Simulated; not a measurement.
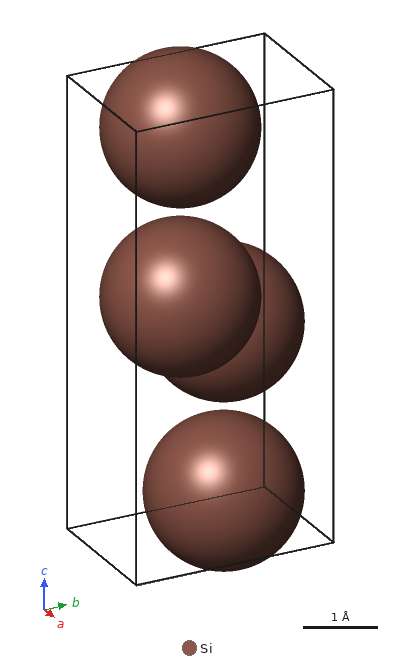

This space-filling model is shown from a general direction. The wireframe shows the unit cell.

Si, a = 3.83 Å, b = 3.90 Å, c = 6.34 Å, α = 90.00°, β = 90.00°, γ = 121.80°.

The numbers come from an electronic-structure code, DFT, r2SCAN, plane waves, PAW, using a basis cut at 500 eV, k-grid 12×12×4, Fermi-Dirac smearing of 0.02 eV, no spin polarisation.

Classify it as metallic or gapped, with the value.

A semiconductor at this level, with a gap of 0.12 eV, indirect; the smallest direct gap is 1.05 eV.

How far is the cell from zero pressure?

The computed pressure is 0.0 GPa, close to zero. The stress isn't hydrostatic: its largest component is 3.1 GPa in size.

Its origin is a structure listed in the Materials Project. The cell was then strained or its atoms displaced on purpose. It was the input of a calculation with the program.

Cost: the r2SCAN single point behind this (4 atoms in its input) needed 11 s of wall time on 4 threads of Arm Neoverse V1, with a peak memory of 0.72 GiB. The host was shared, and the program was a development build.
